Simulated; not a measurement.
# Geometry relaxation, with input and output: VO₂ (part 1 of 3)

- system: VO₂ (P2₁/c, 12 atoms in the cell)
- method: DFT, PBE, plane-wave PAW, default files, scalar-relativistic, frozen cores, spin-polarised

Its volume is 1.06 times that of the source entry. It belongs to a series of runs on one base structure; here: volume scaled by 1.06, ions relaxed. Figures and captions count atoms from 1; the log counts them from 0 in places.

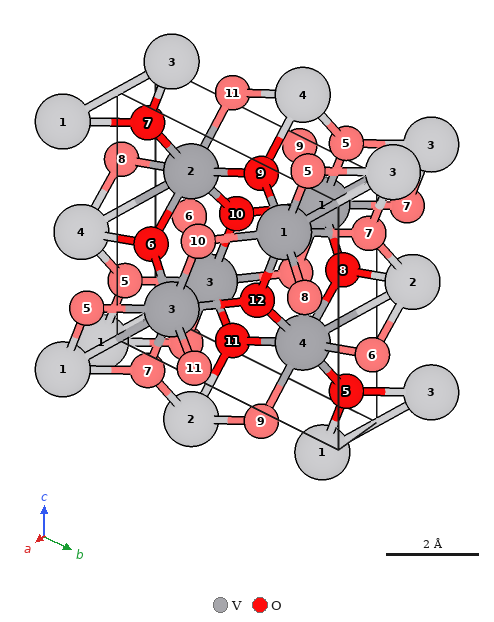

**Figure 1.** The starting structure (ball-and-stick view of the reduced cell, seen slightly off an axis; neighbours outside the cell are drawn fainter; atoms are numbered from 1 in the order of the input).

### The input
```yaml
crystal:
  lattice:
    - [5.4537799712, 0.0, 0.0]
    - [0.0, 4.6055911189, 0.0]
    - [-2.3369323246, 0.0, 4.9571906212]
  atoms:
    - { symbol: V, position: [0.2469633265, 0.0060780103, 0.2319902762], spin: 1.0 }
    - { symbol: V, position: [0.7530366735, 0.5060780103, 0.2680097238], spin: 1.0 }
    - { symbol: V, position: [0.7530366735, 0.9939219897, 0.7680097238], spin: 1.0 }
    - { symbol: V, position: [0.2469633265, 0.4939219897, 0.7319902762], spin: 1.0 }
    - { symbol: O, position: [0.1019127892, 0.7962055062, 0.8970292458] }
    - { symbol: O, position: [0.8980872108, 0.2962055062, 0.6029707542] }
    - { symbol: O, position: [0.8980872108, 0.2037944938, 0.1029707542] }
    - { symbol: O, position: [0.1019127892, 0.7037944938, 0.3970292458] }
    - { symbol: O, position: [0.4010260326, 0.3028522743, 0.0965852578] }
    - { symbol: O, position: [0.5989739674, 0.8028522743, 0.4034147422] }
    - { symbol: O, position: [0.5989739674, 0.6971477257, 0.9034147422] }
    - { symbol: O, position: [0.4010260326, 0.1971477257, 0.5965852578] }
magnetization:
  spin_polarized: true
kpoints:
  mp_grid: { grid: [8, 8, 8] }
scf:
  occupations: { method: fermi_dirac, width: 0.05 }
hamiltonian:
  xc: pbe
  pseudopotentials: { kind: paw, frozen_core: stored }
output:
  forces: true
  stress: true
  populations: true
  efg: { quadrupole_moments_barn: { V: -0.052, O: -0.02558 } }
  write_density: true
  write_potential: true
  elf: true
  volumetric_format: npy
relax:
  f_tol: 0.02
  max_steps: 60
```

Machine: 4 threads of Intel Xeon (Granite Rapids), 64 GiB of memory available, shared host.

Launch command:
```bash
dft run input.yaml --threads 4 --pin off --max-ram 8192MiB --backend cpu --events-out ev --progress --plain --runs-dir out
```

### What the program printed
```
Warning: output.stress: scf.convergence.dr2_threshold = 1e-7 eV (the SCF's general default) is looser than the 1.2e-9 eV advised for a printed stress (1e-10 eV for each atom of the cell: 12). What an SCF threshold leaves in a stress goes as its square root, and in the free energy as the threshold itself, and one threshold admits the most on a small cell: of the crystals measured, under no hybrid functional and no lock of the moments, on runs that ended without the residual-converged pass, on stresses that held no estimate of that error, the worst erred by over 100 MPa in a component at 1e-7 eV an atom and by under 5 at 1e-10. Every solve of this run answers to scf.convergence.dr2_threshold, and the tensor of one is reported: a single SCF on the reported geometry and on this run's grids (its basis.xc_grid and basis.ecutrho_ratio typed), with scf.convergence.dr2_threshold at 1.2e-9 eV or tighter, prints it and tightens no other solve. Else set scf.convergence.dr2_threshold to 1.2e-9 eV or tighter. The threshold is an SCF's pass mark: one that does not reach it within its budget of iterations ends unconverged, or closes short of it on a stop that the run arms, and scf.convergence.dr2_threshold's page says what that costs each kind of run
Engine: dft, x86_64-unknown-linux-gnu
Pseudopotentials: kind: paw
Pseudopotential: V, paw, valence charge 13, recommended cutoff 420 eV (normal), V.paw
Pseudopotential: O, paw, valence charge 6, recommended cutoff 420 eV (normal), O.paw
Functional definition: PBE
  parameter kappa = 0.804
  parameter beta = 0.06672455060314922
  exchange = pbe_x(kappa = kappa, mu = beta*pi^2/3)
  correlation = pbe_c(beta = beta)
Crystal: 12 atoms, lattice volume = 124.514 Å³
Basis set: ecut = 420 eV, 2413 PW (Γ), exchange–correlation on 80×64×80 points (8 copies of the dense FFT grid, shifted against one another)
Bands: 64, of which v1, the nominal top of the filled ones, is band 50 counted from 1 (49 counted from 0)
Symmetry: 4 space group operations
Space group: P21/c (ITA 14), of the structure as read, at distance tolerance 5.0e-5 Å
Magnetic group: BNS 14.75 (UNI 82), of the structure as read, at distance tolerance 5.0e-5 Å
k-points: 170 of 512
Non-local potential: V, projectors of the file, l = 0: 3, l = 1: 2, l = 2: 3, l = 3: 1
Non-local potential: O, projectors of the file, l = 0: 2, l = 1: 2, l = 2: 1
PAW form: soft (Blöchl's): semilocal exchange-correlation on the pseudo side does not see the compensation charge
PAW one-centre angular grid: V, 590 points (default); XC on 64 Gauss nodes
PAW one-centre angular grid: O, 110 points (default); XC on 64 Gauss nodes
Initial density: superposition of atomic densities (chi_scale 0.1, normalization cell, long waves kept (reshape's long-wave potential 0.01 eV rms))
Starting moments: Σ|m| = 4 μB on 4 of 12 sites
Initial wavefunctions: pseudopotential atomic-orbital guess
Functional: x = pbe(κ = 0.804, μ = 0.2195149727645171), c = pbe(β = 0.06672455060314922)
iter 1 solved again at ethr=2.42e-3 eV; its pass at ethr=3.10e-3 eV (dr2=2.42e0 eV) is discarded
SCF iter   1: F=—  HF=-16198.107977 eV  |F-HF|=—  |Δ(HF+E_count)|=         —  Δρ=2.72e-2 (↑2.68e-2 ↓2.72e-2)  dr2=2.44e0  dr2_m=2.05e-1  M=3.963 μB ∫|m|=4.426 μB  β_m=0.30  ethr=2.42e-3  ⟨swp⟩=1.0  Hψ=96577  notcnv=0
Mixer restart at iter 1: flushing history
preconditioner: auto → Kerker (q_TF=auto, 2.630 Å⁻¹)  [metal: Δε(μ)=0.001 eV  Ē_g=9.255 eV  σ=0.050 eV  W_gap=0.01  n_scr=34 (ndim 8)  ℏωp=27.4 eV  f_vac=0.000  D(μ)=6.60/eV (n_scr^D=70)]
spin=Collinear: Kerker preconditioning applied to the charge; magnetization (m = ρ↑ − ρ↓) channel mixes plain (no charge-response kernel on spin).
SCF iter   2: F=—  HF=-16197.337520 eV  |F-HF|=—  |Δ(HF+E_count)|=   7.70e-1  Δρ=2.23e-2 (↑2.23e-2 ↓1.96e-2)  dr2=1.53e0  dr2_m=1.25e-1  M=3.988 μB ∫|m|=4.540 μB  β_m=0.65  ethr=2.42e-3  ⟨swp⟩=2.0  Hψ=25833  notcnv=0
SCF iter   3: F=—  HF=-16197.366475 eV  |F-HF|=—  |Δ(HF+E_count)|=   2.90e-2  Δρ=8.85e-3 (↑7.27e-3 ↓8.85e-3)  dr2=3.41e-1  dr2_m=6.85e-3  M=4.000 μB ∫|m|=4.835 μB  β_m=0.65  ethr=1.53e-3  ⟨swp⟩=2.3  Hψ=35544  notcnv=0
SCF iter   4: F=—  HF=-16197.279533 eV  |F-HF|=—  |Δ(HF+E_count)|=   8.69e-2  Δρ=3.64e-3 (↑3.33e-3 ↓3.64e-3)  dr2=5.86e-2  dr2_m=1.48e-3  M=4.000 μB ∫|m|=5.002 μB  β_m=0.83  ethr=3.41e-4  ⟨swp⟩=3.0  Hψ=40606  notcnv=0  defer=588
SCF iter   5: F=—  HF=-16197.320937 eV  |F-HF|=—  |Δ(HF+E_count)|=         —  Δρ=1.72e-3 (↑1.72e-3 ↓1.35e-3)  dr2=1.03e-2  dr2_m=1.34e-4  M=4.000 μB ∫|m|=5.056 μB  β_m=0.83  ethr=5.86e-5  ⟨swp⟩=2.0  Hψ=36006  notcnv=0  defer=596
Mixer restart at iter 5: flushing history
SCF iter   6: F=—  HF=-16197.325862 eV  |F-HF|=—  |Δ(HF+E_count)|=   4.92e-3  Δρ=1.25e-3 (↑1.25e-3 ↓1.00e-3)  dr2=5.30e-3  dr2_m=3.75e-5  M=4.000 μB ∫|m|=5.064 μB  β_m=0.72  ethr=1.03e-5  ⟨swp⟩=2.0  Hψ=41102  notcnv=0  defer=596
SCF iter   7: F=—  HF=-16197.325917 eV  |F-HF|=—  |Δ(HF+E_count)|=   5.51e-5  Δρ=4.72e-4 (↑4.72e-4 ↓4.25e-4)  dr2=1.13e-3  dr2_m=7.33e-6  M=4.000 μB ∫|m|=5.060 μB  β_m=0.86  ethr=5.30e-6  ⟨swp⟩=2.0  Hψ=35394  notcnv=0  defer=596
SCF iter   8: F=—  HF=-16197.326734 eV  |F-HF|=—  |Δ(HF+E_count)|=   8.17e-4  Δρ=3.40e-4 (↑3.40e-4 ↓2.71e-4)  dr2=4.61e-4  dr2_m=3.05e-6  M=4.000 μB ∫|m|=5.059 μB  β_m=0.75  ethr=1.13e-6  ⟨swp⟩=2.0  Hψ=30646  notcnv=0  defer=596
SCF iter   9: F=—  HF=-16197.326828 eV  |F-HF|=—  |Δ(HF+E_count)|=   9.41e-5  Δρ=8.83e-5 (↑8.65e-5 ↓8.83e-5)  dr2=6.05e-5  dr2_m=1.91e-7  M=4.000 μB ∫|m|=5.059 μB  β_m=0.80  ethr=4.61e-7  ⟨swp⟩=2.0  Hψ=31114  notcnv=0  defer=596
SCF iter  10: F=—  HF=-16197.326838 eV  |F-HF|=—  |Δ(HF+E_count)|=   9.14e-6  Δρ=4.97e-5 (↑4.97e-5 ↓3.44e-5)  dr2=7.52e-6  dr2_m=1.03e-7  M=4.000 μB ∫|m|=5.058 μB  β_m=0.81  ethr=6.05e-8  ⟨swp⟩=2.0  Hψ=30596  notcnv=0  defer=596
SCF iter  11: F=-16197.326836 eV  HF=-16197.326840 eV  |F-HF|=4.32e-6  |Δ(HF+E_count)|=   2.68e-6  Δρ=3.92e-5 (↑3.92e-5 ↓2.40e-5)  dr2=4.85e-6  dr2_m=7.08e-8  M=4.000 μB ∫|m|=5.057 μB  ethr=7.52e-9  ⟨swp⟩=6.2  Hψ=133251  notcnv=0
SCF 1 converged in 11 iterations: F = -16197.326836 eV  dr2 = 4.85e-6
  greatest PAW one-centre occupation: 1.000 electrons in one spin orbital (limit 2), on the V atom at site 3 (counted from 0), in its partial waves of l = 0
relax step   1: F+E_penalty+E_count = -16197.32683592 eV  Δ(F+E_penalty+E_count) = +0.000e0 eV  max|allowed force component| = 2.629e-1 eV/Å  Δτ_max = 0.0000 Å  (11 SCF iters, dr2 threshold 1.00e-5 eV, accepted)
Initial density: handed on by an earlier stage of this run
Starting moments: Σ|m| = 4 μB on 4 of 12 sites; this step starts from the density that it was given
Initial wavefunctions: those handed on with the density
iter 1 solved again at ethr=5.29e-7 eV; its pass at ethr=3.10e-3 eV (dr2=5.29e-4 eV) is discarded
SCF iter   1: F=—  HF=-16197.336341 eV  |F-HF|=—  |Δ(HF+E_count)|=         —  Δρ=6.26e-4 (↑6.26e-4 ↓4.76e-4)  dr2=5.35e-4  dr2_m=1.21e-4  M=4.000 μB ∫|m|=5.052 μB  β_m=0.65  ethr=5.29e-7  ⟨swp⟩=2.0  Hψ=60535  notcnv=0  defer=589
preconditioner: auto → Kerker (q_TF=auto, 2.385 Å⁻¹)  [metal: Δε(μ)=0.003 eV  Ē_g=9.062 eV  σ=0.050 eV  W_gap=0.02  n_scr=26 (ndim 8)  ℏωp=27.4 eV  f_vac=0.030  D(μ)=6.08/eV (n_scr^D=54)]
spin=Collinear: Kerker preconditioning applied to the charge; magnetization (m = ρ↑ − ρ↓) channel mixes plain (no charge-response kernel on spin).
SCF iter   2: F=—  HF=-16197.336300 eV  |F-HF|=—  |Δ(HF+E_count)|=   4.02e-5  Δρ=2.93e-4 (↑2.93e-4 ↓2.24e-4)  dr2=1.27e-4  dr2_m=2.32e-5  M=4.000 μB ∫|m|=5.052 μB  β_m=0.63  ethr=5.29e-7  ⟨swp⟩=2.0  Hψ=29870  notcnv=0  defer=589
SCF iter   3: F=—  HF=-16197.336362 eV  |F-HF|=—  |Δ(HF+E_count)|=   6.19e-5  Δρ=1.31e-4 (↑1.31e-4 ↓1.11e-4)  dr2=6.46e-5  dr2_m=3.48e-6  M=4.000 μB ∫|m|=5.052 μB  β_m=0.70  ethr=1.27e-7  ⟨swp⟩=2.0  Hψ=31707  notcnv=0  defer=589
SCF iter   4: F=—  HF=-16197.336373 eV  |F-HF|=—  |Δ(HF+E_count)|=   1.10e-5  Δρ=6.86e-5 (↑6.86e-5 ↓4.73e-5)  dr2=1.31e-5  dr2_m=3.04e-7  M=4.000 μB ∫|m|=5.053 μB  β_m=0.69  ethr=6.46e-8  ⟨swp⟩=2.0  Hψ=31130  notcnv=0  defer=589
SCF iter   5: F=—  HF=-16197.336372 eV  |F-HF|=—  |Δ(HF+E_count)|=   1.53e-6  Δρ=2.00e-5 (↑2.00e-5 ↓1.71e-5)  dr2=2.68e-6  dr2_m=5.03e-8  M=4.000 μB ∫|m|=5.053 μB  β_m=0.84  ethr=1.31e-8  ⟨swp⟩=2.0  Hψ=30248  notcnv=0  defer=589
SCF iter   6: F=-16197.336369 eV  HF=-16197.336372 eV  |F-HF|=2.58e-6  |Δ(HF+E_count)|=   1.17e-7  Δρ=2.81e-5 (↑2.81e-5 ↓2.09e-5)  dr2=2.98e-6  dr2_m=2.02e-8  M=4.000 μB ∫|m|=5.053 μB  ethr=2.68e-9  ⟨swp⟩=5.7  Hψ=133783  notcnv=0
SCF 2 converged in 6 iterations: F = -16197.336369 eV  dr2 = 2.98e-6
[... from here on the iterations of each SCF are left out, up to the last one ...]
relax step   2: F+E_penalty+E_count = -16197.33636939 eV  Δ(F+E_penalty+E_count) = -9.533e-3 eV  max|allowed force component| = 1.763e-1 eV/Å  Δτ_max = 0.0086 Å  (6 SCF iters, dr2 threshold 4.32e-6 eV, accepted)
preconditioner: auto → Kerker (q_TF=auto, 2.385 Å⁻¹)  [metal: Δε(μ)=0.003 eV  Ē_g=9.099 eV  σ=0.050 eV  W_gap=0.01  n_scr=26 (ndim 8)  ℏωp=27.4 eV  f_vac=0.031  D(μ)=6.55/eV (n_scr^D=70)]
spin=Collinear: Kerker preconditioning applied to the charge; magnetization (m = ρ↑ − ρ↓) channel mixes plain (no charge-response kernel on spin).
SCF 3 converged in 8 iterations: F = -16197.348857 eV  dr2 = 5.95e-8
relax step   3: F+E_penalty+E_count = -16197.34885674 eV  Δ(F+E_penalty+E_count) = -1.249e-2 eV  max|allowed force component| = 1.325e-1 eV/Å  Δτ_max = 0.0172 Å  (8 SCF iters, dr2 threshold 1.94e-6 eV, accepted)
preconditioner: auto → Kerker (q_TF=auto, 2.384 Å⁻¹)  [metal: Δε(μ)=0.002 eV  Ē_g=9.222 eV  σ=0.050 eV  W_gap=0.01  n_scr=26 (ndim 8)  ℏωp=27.4 eV  f_vac=0.030  D(μ)=6.10/eV (n_scr^D=54)]
spin=Collinear: Kerker preconditioning applied to the charge; magnetization (m = ρ↑ − ρ↓) channel mixes plain (no charge-response kernel on spin).
SCF 4 converged in 8 iterations: F = -16197.373743 eV  dr2 = 4.21e-7
relax step   4: F+E_penalty+E_count = -16197.37374348 eV  Δ(F+E_penalty+E_count) = -2.489e-2 eV  max|allowed force component| = 8.235e-2 eV/Å  Δτ_max = 0.0533 Å  (8 SCF iters, dr2 threshold 7.89e-6 eV, accepted)
preconditioner: auto → Kerker (q_TF=auto, 2.630 Å⁻¹)  [metal: Δε(μ)=0.002 eV  Ē_g=9.357 eV  σ=0.050 eV  W_gap=0.01  n_scr=34 (ndim 8)  ℏωp=27.4 eV  f_vac=0.029  D(μ)=5.33/eV (n_scr^D=46)]
spin=Collinear: Kerker preconditioning applied to the charge; magnetization (m = ρ↑ − ρ↓) channel mixes plain (no charge-response kernel on spin).
SCF 5 converged in 10 iterations: F = -16197.352002 eV  dr2 = 5.48e-8
relax step   5: F+E_penalty+E_count = -16197.35200223 eV  Δ(F+E_penalty+E_count) = +2.174e-2 eV  max|allowed force component| = 2.855e-1 eV/Å  Δτ_max = 0.0728 Å  (10 SCF iters, dr2 threshold 2.62e-6 eV, rejected (line search))
preconditioner: auto → Kerker (q_TF=auto, 2.630 Å⁻¹)  [metal: Δε(μ)=0.003 eV  Ē_g=9.189 eV  σ=0.050 eV  W_gap=0.02  n_scr=34 (ndim 8)  ℏωp=27.4 eV  f_vac=0.031  D(μ)=5.33/eV (n_scr^D=46)]
spin=Collinear: Kerker preconditioning applied to the charge; magnetization (m = ρ↑ − ρ↓) channel mixes plain (no charge-response kernel on spin).
SCF 6 converged in 10 iterations: F = -16197.379981 eV  dr2 = 1.99e-8
relax step   6: F+E_penalty+E_count = -16197.37998074 eV  Δ(F+E_penalty+E_count) = -6.237e-3 eV  max|allowed force component| = 9.991e-2 eV/Å  Δτ_max = 0.0298 Å  (10 SCF iters, accepted)
preconditioner: auto → Kerker (q_TF=auto, 2.383 Å⁻¹)  [metal: Δε(μ)=0.006 eV  Ē_g=9.216 eV  σ=0.050 eV  W_gap=0.03  n_scr=26 (ndim 8)  ℏωp=27.4 eV  f_vac=0.031  D(μ)=5.43/eV (n_scr^D=46)]
spin=Collinear: Kerker preconditioning applied to the charge; magnetization (m = ρ↑ − ρ↓) channel mixes plain (no charge-response kernel on spin).
SCF 7 converged in 5 iterations: F = -16197.383236 eV  dr2 = 1.15e-6
relax step   7: F+E_penalty+E_count = -16197.38323622 eV  Δ(F+E_penalty+E_count) = -3.255e-3 eV  max|allowed force component| = 2.978e-2 eV/Å  Δτ_max = 0.0141 Å  (5 SCF iters, dr2 threshold 3.86e-6 eV, accepted)
preconditioner: auto → Kerker (q_TF=auto, 2.383 Å⁻¹)  [metal: Δε(μ)=0.002 eV  Ē_g=9.214 eV  σ=0.050 eV  W_gap=0.01  n_scr=26 (ndim 8)  ℏωp=27.4 eV  f_vac=0.031  D(μ)=5.45/eV (n_scr^D=46)]
spin=Collinear: Kerker preconditioning applied to the charge; magnetization (m = ρ↑ − ρ↓) channel mixes plain (no charge-response kernel on spin).
SCF 8 converged in 7 iterations: F = -16197.383531 eV  dr2 = 2.37e-8
relax step   8: F+E_penalty+E_count = -16197.38353117 eV  Δ(F+E_penalty+E_count) = -2.949e-4 eV  max|allowed force component| = 2.688e-2 eV/Å  Δτ_max = 0.0051 Å  (7 SCF iters, accepted)
SCF iter   1: F=—  HF=-16197.383643 eV  |F-HF|=—  |Δ(HF+E_count)|=         —  Δρ=3.08e-4 (↑3.08e-4 ↓2.71e-4)  dr2=1.58e-4  dr2_m=3.16e-5  M=4.000 μB ∫|m|=4.966 μB  β_m=0.65  ethr=6.76e-7  ⟨swp⟩=2.0  Hψ=46308  notcnv=0  defer=593
preconditioner: auto → Kerker (q_TF=auto, 2.383 Å⁻¹)  [metal: Δε(μ)=0.002 eV  Ē_g=9.218 eV  σ=0.050 eV  W_gap=0.01  n_scr=26 (ndim 8)  ℏωp=27.4 eV  f_vac=0.031  D(μ)=5.42/eV (n_scr^D=46)]
spin=Collinear: Kerker preconditioning applied to the charge; magnetization (m = ρ↑ − ρ↓) channel mixes plain (no charge-response kernel on spin).
SCF iter   2: F=—  HF=-16197.383650 eV  |F-HF|=—  |Δ(HF+E_count)|=   6.95e-6  Δρ=1.43e-4 (↑1.43e-4 ↓1.27e-4)  dr2=6.07e-5  dr2_m=4.97e-6  M=4.000 μB ∫|m|=4.966 μB  β_m=0.50  ethr=1.58e-7  ⟨swp⟩=2.0  Hψ=32894  notcnv=0  defer=593
SCF iter   3: F=—  HF=-16197.383650 eV  |F-HF|=—  |Δ(HF+E_count)|=   4.98e-7  Δρ=7.47e-5 (↑7.47e-5 ↓6.51e-5)  dr2=1.31e-5  dr2_m=1.77e-6  M=4.000 μB ∫|m|=4.966 μB  β_m=0.57  ethr=6.07e-8  ⟨swp⟩=2.0  Hψ=29053  notcnv=0  defer=593
SCF iter   4: F=—  HF=-16197.383654 eV  |F-HF|=—  |Δ(HF+E_count)|=   3.43e-6  Δρ=1.81e-5 (↑1.81e-5 ↓1.55e-5)  dr2=2.29e-6  dr2_m=1.83e-8  M=4.000 μB ∫|m|=4.966 μB  β_m=0.75  ethr=1.31e-8  ⟨swp⟩=2.0  Hψ=31526  notcnv=0  defer=593
SCF iter   5: F=—  HF=-16197.383654 eV  |F-HF|=—  |Δ(HF+E_count)|=   3.14e-7  Δρ=6.48e-6 (↑6.48e-6 ↓6.33e-6)  dr2=4.64e-7  dr2_m=1.56e-9  M=4.000 μB ∫|m|=4.966 μB  β_m=0.86  ethr=2.29e-9  ⟨swp⟩=2.2  Hψ=30836  notcnv=0  defer=593
SCF iter   6: F=—  HF=-16197.383654 eV  |F-HF|=—  |Δ(HF+E_count)|=   1.12e-7  Δρ=4.38e-6 (↑4.38e-6 ↓3.49e-6)  dr2=8.14e-8  dr2_m=7.72e-10  M=4.000 μB ∫|m|=4.966 μB  β_m=0.93  ethr=4.64e-10  ⟨swp⟩=2.0  Hψ=33322  notcnv=0  defer=593
SCF iter   7: F=-16197.383654 eV  HF=-16197.383654 eV  |F-HF|=5.38e-8  |Δ(HF+E_count)|=   9.73e-8  Δρ=3.73e-6 (↑3.73e-6 ↓2.85e-6)  dr2=6.67e-8  dr2_m=3.14e-10  M=4.000 μB ∫|m|=4.966 μB  ethr=8.14e-11  ⟨swp⟩=5.0  Hψ=117183  notcnv=0
SCF 9 converged in 7 iterations: F = -16197.383654 eV  dr2 = 6.67e-8
relax step   9: F+E_penalty+E_count = -16197.38365392 eV  Δ(F+E_penalty+E_count) = -1.228e-4 eV  max|allowed force component| = 1.306e-2 eV/Å  Δτ_max = 0.0031 Å  (7 SCF iters, accepted)
```

The run behind this (12 atoms in its input) took 3.6 min of wall time on 4 threads of Intel Xeon 6975P-C (Granite Rapids). The machine was shared, and the program was a development build.
